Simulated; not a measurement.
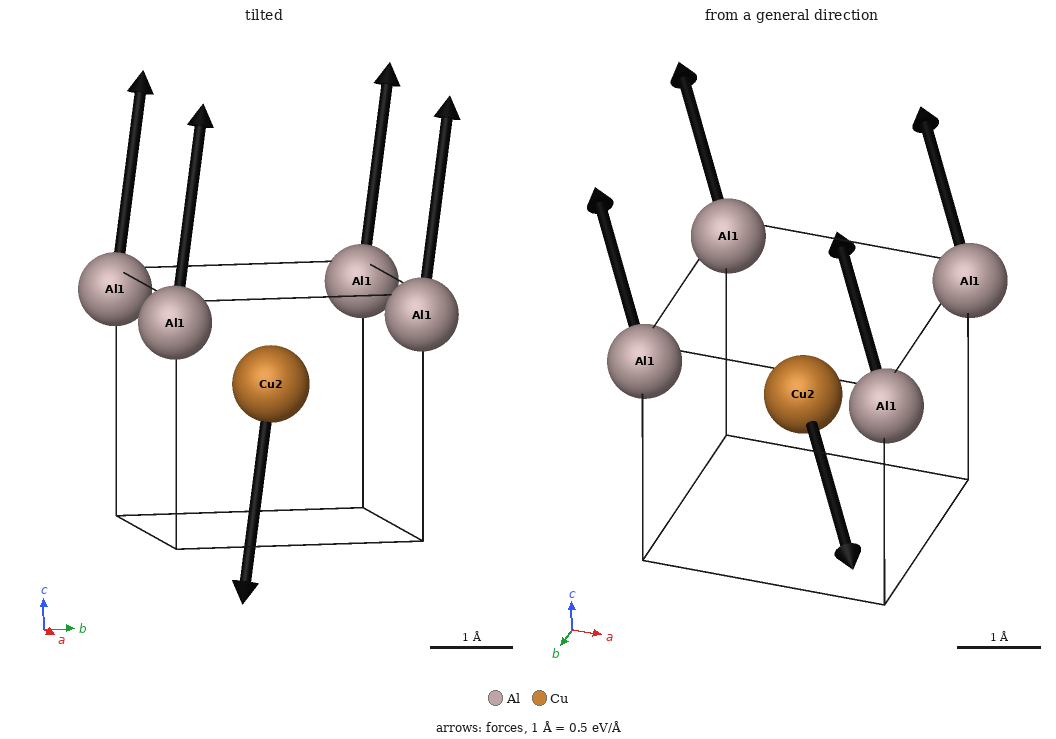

We look at a spheres-only model of the crystal slightly off an axis and from a general direction. The simulation cell is drawn as a box. The arrows are the computed forces on the atoms.

System: AlCu. Results below were computed with DFT PBEsol, scalar-relativistic, plane waves, PAW; the settings were an energy cutoff of 420 eV, Brillouin-zone sampling on a 12×12×12 mesh, Gaussian smearing of 0.1 eV, no spin polarisation.

> Do the forces show a relaxed structure?

No. The atoms still feel forces of up to about 1.2 eV/Å, far above a usual threshold of 0.01 to 0.03 eV/Å.

> Which atom is furthest from force balance?

Al1 and Cu2, about 1.2 eV/Å.

The structure was taken from a structure listed in the Materials Project. The cell was then strained or its atoms displaced on purpose. An electronic-structure calculation with the program was run on it.

Run time: the PBEsol single point behind this (2 atoms in its input) took 29 s of wall time on one thread (processor not recorded). The command was `dft run input.yaml --threads 1 --pin off --max-ram 1331MiB --backend cpu --events-out ev --progress --plain --runs-dir out`. The program was a development build.
